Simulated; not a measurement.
# Single-point calculation of CuPd

CuPd (R-3m, 2 atoms in the cell), computed with DFT r2SCAN, scalar-relativistic, plane waves, PAW, no spin polarisation.

The structure derives from a Materials Project entry. It belongs to a series of runs on one base structure; here: input drawn at random.

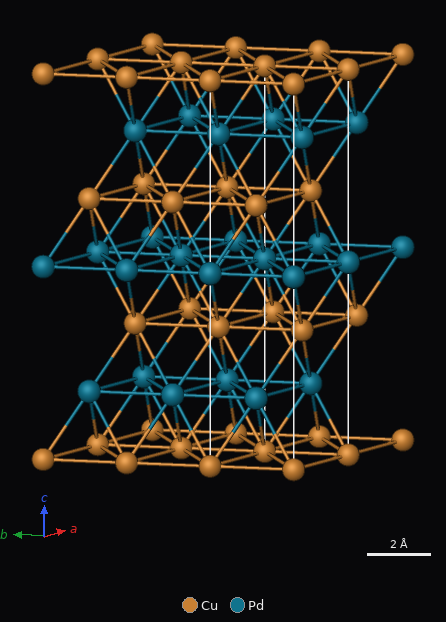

Figure 1. The structure as given in the input (ball-and-stick view of the cell 3 times as large as that of the calculation, set on its symmetry axes, repeated 2 × 3 × 1, seen at an oblique angle).

The input:
```yaml
crystal:
  lattice:
    - [1.3545766024, 0.7820651661, 4.2189548006]
    - [-1.3545766024, 0.7820651661, 4.2189548006]
    - [0.0, -1.5641303321, 4.2189548006]
  atoms:
    - { symbol: Cu, position: [0.0, 0.0, 0.0] }
    - { symbol: Pd, position: [0.5, 0.5, 0.5] }
basis:
  ecutwfc: "20 Ha"
kpoints:
  mp_grid: { grid: [6, 6, 6] }
hamiltonian:
  xc: r2scan
scf:
  occupations: { method: gaussian, width: 0.1 }
  n_extra_bands: 2
output:
  forces: true
  stress: true
  eigenvalues: true
```

Run on 1 thread of an x86-64 CPU, shared host.

Launch command:
```bash
dft run input.yaml --threads 1 --pin off --max-ram 1331MiB --backend cpu --events-out ev --progress --plain --runs-dir out
```

What the program printed:
```
basis.fft_grid_basis auto: the FFT boxes are laid along the combinations [[1, 0, -1], [0, 1, -1], [0, 0, 1]] of the cell's own vectors, 2.709, 2.709 and 4.500 Å long. The dense box has 24×24×36 points. Along the cell's own vectors, as sized, it would have 36×36×36, 2.25 times as many. Of the 12 symmetry operations that the crystal satisfies within crystal.symmetry.tolerance (time reversal apart; of a slab, those that keep its plane) the dense box along the cell's own vectors carries 12, and the one as laid loses 8 of those. basis.fft_grid_basis: typed keeps the cell's own vectors: state it where this run's energies or levels are differenced outside the engine with another run's, or held beside a run that keeps those vectors.
scf.n_extra_bands = 2 over 19 filled bands (N_el = 37.0): the run solves 21 bands
Engine: dft, x86_64-unknown-linux-gnu
Pseudopotentials: kind: paw
Pseudopotential: Cu, paw, valence charge 19, recommended cutoff 500 eV (meta_gga), Cu.paw
Pseudopotential: Pd, paw, valence charge 18, recommended cutoff 500 eV (meta_gga), Pd.paw
Functional definition: r2SCAN
  parameter k0 = 0.174
  parameter k1 = 0.065
  parameter a1 = 4.9479
  exchange = r2scan_x(k0 = k0, k1 = k1, a1 = a1)
  correlation = r2scan_c
Crystal: 2 atoms, lattice volume = 26.817 Å³
Basis set: ecut = 544.22772491976 eV, 785 PW (Γ), FFT grids on a1−a3, a2−a3, a3, exchange–correlation on 96×96×144 points (64 copies of the dense FFT grid, shifted against one another)
Bands: 21, of which v1, the nominal top of the filled ones, is band 19 counted from 1 (18 counted from 0)
Symmetry: 12 space group operations
Space group: R-3m (ITA 166), of the structure as read, at distance tolerance 3.0e-5 Å
k-points: 32 of 216
Non-local potential: Cu, projectors of the file, l = 0: 3, l = 1: 2, l = 2: 3, l = 3: 1
Non-local potential: Pd, projectors of the file, l = 0: 2, l = 1: 2, l = 2: 2, l = 3: 1
PAW form: soft (Blöchl's): semilocal exchange-correlation on the pseudo side does not see the compensation charge
PAW frozen core: Cu, regenerated for the run's functional (the file was generated under x = pbe(κ = 0.804, μ = 0.2195149727645171), c = pbe(β = 0.06672455060314922))
PAW frozen core: Pd, regenerated for the run's functional (the file was generated under x = pbe(κ = 0.804, μ = 0.2195149727645171), c = pbe(β = 0.06672455060314922))
PAW one-centre angular grid: Cu, 590 points (default); XC on 160 Gauss nodes
PAW one-centre angular grid: Pd, 590 points (default); XC on 160 Gauss nodes
Initial density: superposition of atomic densities (neutral atoms: chi_scale 0, normalization atom), corrected by the library's trained network
Initial wavefunctions: pseudopotential atomic-orbital guess
Functional: x = r2scan, c = r2scan; τ floored in thin density (d = 2e-4 eV/Å³)
SCF iter   1: F=—  HF=-13617.231887 eV  |F-HF|=—  |Δ(HF+E_count)|=         —  Δρ=3.98e-2  dr2=2.47e-1  dr2_τ=9.81e-3  ethr=1.77e-3  ⟨swp⟩=5.1  Hψ=2709  notcnv=0
preconditioner: auto → none  [insulator: Δε(μ)=0.294 eV  Ē_g=7.866 eV  σ=0.100 eV  W_gap=0.60  n_scr=14 (ndim 8)  ℏωp=32.9 eV  f_vac=0.000  D(μ)=1.17/eV (n_scr^D=8)  ε∞_Penn≈18.5]
SCF iter   2: F=—  HF=-13617.360263 eV  |F-HF|=—  |Δ(HF+E_count)|=   1.28e-1  Δρ=7.63e-2  dr2=1.28e0  dr2_τ=1.26e-2  ethr=6.67e-4  ⟨swp⟩=2.1  Hψ=1569  notcnv=0  recentre
SCF iter   3: F=—  HF=-13617.220856 eV  |F-HF|=—  |Δ(HF+E_count)|=   1.39e-1  Δρ=2.50e-2  dr2=1.27e-1  dr2_τ=3.60e-3  ethr=6.67e-4  ⟨swp⟩=2.1  Hψ=1283  notcnv=0
SCF iter   4: F=—  HF=-13617.207702 eV  |F-HF|=—  |Δ(HF+E_count)|=   1.32e-2  Δρ=7.65e-3  dr2=7.72e-3  dr2_τ=9.73e-5  ethr=3.44e-4  ⟨swp⟩=2.0  Hψ=948  notcnv=0
SCF iter   5: F=—  HF=-13617.207561 eV  |F-HF|=—  |Δ(HF+E_count)|=   1.41e-4  Δρ=5.19e-3  dr2=5.71e-3  dr2_τ=6.03e-5  ethr=2.09e-5  ⟨swp⟩=2.1  Hψ=936  notcnv=0
SCF iter   6: F=—  HF=-13617.206930 eV  |F-HF|=—  |Δ(HF+E_count)|=   6.32e-4  Δρ=1.79e-3  dr2=6.63e-4  dr2_τ=6.29e-6  ethr=1.54e-5  ⟨swp⟩=1.0  Hψ=688  notcnv=0
SCF iter   7: F=—  HF=-13617.206860 eV  |F-HF|=—  |Δ(HF+E_count)|=   6.96e-5  Δρ=3.80e-4  dr2=2.87e-5  dr2_τ=2.49e-7  ethr=1.79e-6  ⟨swp⟩=1.5  Hψ=705  notcnv=0
SCF iter   8: F=—  HF=-13617.206864 eV  |F-HF|=—  |Δ(HF+E_count)|=   4.14e-6  Δρ=8.21e-5  dr2=1.41e-6  dr2_τ=1.39e-8  ethr=7.76e-8  ⟨swp⟩=2.1  Hψ=794  notcnv=0
SCF iter   9: F=-13617.206864 eV  HF=-13617.206864 eV  |F-HF|=1.74e-9  |Δ(HF+E_count)|=   9.61e-8  Δρ=4.82e-6  dr2=3.97e-9  dr2_τ=1.36e-10  ethr=2.70e-10  ⟨swp⟩=3.1  Hψ=2665  notcnv=0
SCF 1 converged in 9 iterations: F = -13617.206864 eV  dr2 = 3.97e-9
  greatest PAW one-centre occupation: 1.003 electrons in one spin orbital (limit 2), on the Pd atom at site 1 (counted from 0), in its partial waves of l = 0
```

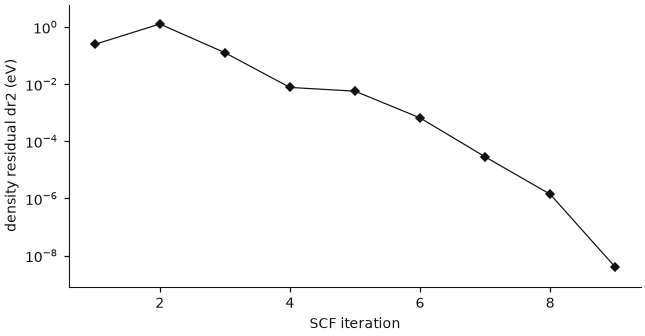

Figure 2. Convergence of the self-consistent field: density residual dr2 against the SCF iteration. The residual comes down, with one marked jump up, by a factor of about 5, at step 2.

```
SCF converged after 9 iterations
Free energy (F): -13617.206864 eV
Harris-Foulkes:  -13617.206864 eV  (|F-HF|=1.74e-9)
Internal energy: -13617.200480 eV  (E = F + TS)
E sigma→0 (E₀):  -13617.203672 eV
Entropy (-TS):   -0.006384 eV (-3.192 meV/atom)
Fermi energy:    17.984995 eV
--- Per-component energies (eV) ---
  E_band       = -535.067003
  E_kinetic    = 816.012954
  E_local      = -5928.356968  (includes V_loc(G=0)·N_el)
  E_nonlocal   = 616.784073
  E_hartree    = 2568.689856
  E_xc         = -243.820829
  E_vxc        = -356.691477  (∫ρ·V_xc dr)
  E_paw        = -5454.072519  (= ΣΔE_a)
  E_vpaw       = -846.184777  (= ΣTr[D̂ρ^β])
  E_aug_tail   = 0.000157  (compensation charges beyond the density's cutoff)
  E_vtau       = 25.993787  (kinetic-family band-sum trace: ∫τ·v_τ [+ j·A + Jᵃ·Aᵃ] dr)
  E_ewald      = -5991.684010
  E_core_change = -0.753195  (= ΣΔE_core)
  E_smearing   = -0.006384  (= −TS)
  E_closure    = 0.000000  (closes the sum)
  Σ components = -13617.206864   (vs F -13617.206864, Δ=0.00e0)
--- Forces (eV/Å), atoms counted from 1 ---
  atom   1  Cu     0.00000000    -0.00000000     0.00000000
  atom   2  Pd    -0.00000000    -0.00000000    -0.00000000
  max |Σ_I F_I| component: 3.16e-29 eV/Å
--- Stress (GPa, compression-positive) ---
       -1.316121       0.000000       0.000000
        0.000000      -1.316121       0.000000
        0.000000       0.000000      -0.089528
  P = ⅓ Tr σ = -0.9073 GPa (-9.073 kbar)
--- Band table (eV; the first three rows and the last of 32) ---
  k-point 0: bands = ["-97.8177", "-68.6069", "-53.6712", "-53.6230", "-53.6230", "-33.4659", "-33.3162", "-33.3162", "9.7725", "12.7085", "14.8246", "14.8246", "15.2953", "15.2953", "15.5216", "16.3278", "16.3278", "17.4442", "17.4442", "18.7697", "24.7861"]
  k-point 1: bands = ["-97.8168", "-68.5948", "-53.6700", "-53.6333", "-53.6256", "-33.4529", "-33.4158", "-33.3404", "10.6509", "13.2823", "14.5086", "14.9114", "15.2689", "15.5182", "15.6603", "15.9132", "16.1738", "16.4683", "17.2432", "21.0377", "25.2405"]
  k-point 2: bands = ["-97.8148", "-68.5706", "-53.6674", "-53.6540", "-53.6309", "-33.6122", "-33.4269", "-33.3885", "12.5669", "13.4739", "14.0385", "14.9083", "15.1889", "15.4935", "15.7064", "16.1311", "16.7923", "17.0281", "17.3051", "23.4536", "25.7186"]
  k-point 31: bands = ["-97.8177", "-68.6070", "-53.6708", "-53.6230", "-53.6230", "-33.4686", "-33.3163", "-33.3163", "11.8461", "11.9814", "14.8109", "15.1161", "15.1161", "15.4052", "15.6357", "15.6357", "16.1846", "16.1846", "16.7864", "16.7864", "32.0324"]
```

Key numbers:

| quantity | value |
| --- | --- |
| outcome | converged |
| space group (tolerance 0.01 Å) | R-3m (166) |
| electrons treated | 37 |
| free energy | −13617.2069 eV |
| Fermi energy | 17.985 eV |
| gap on the k-point mesh | none (metallic) |
| pressure | −0.91 GPa |
| largest force (length of the vector) | under 0.001 eV/Å |
| wall time | 11 s |
| peak memory | 0.41 GiB |
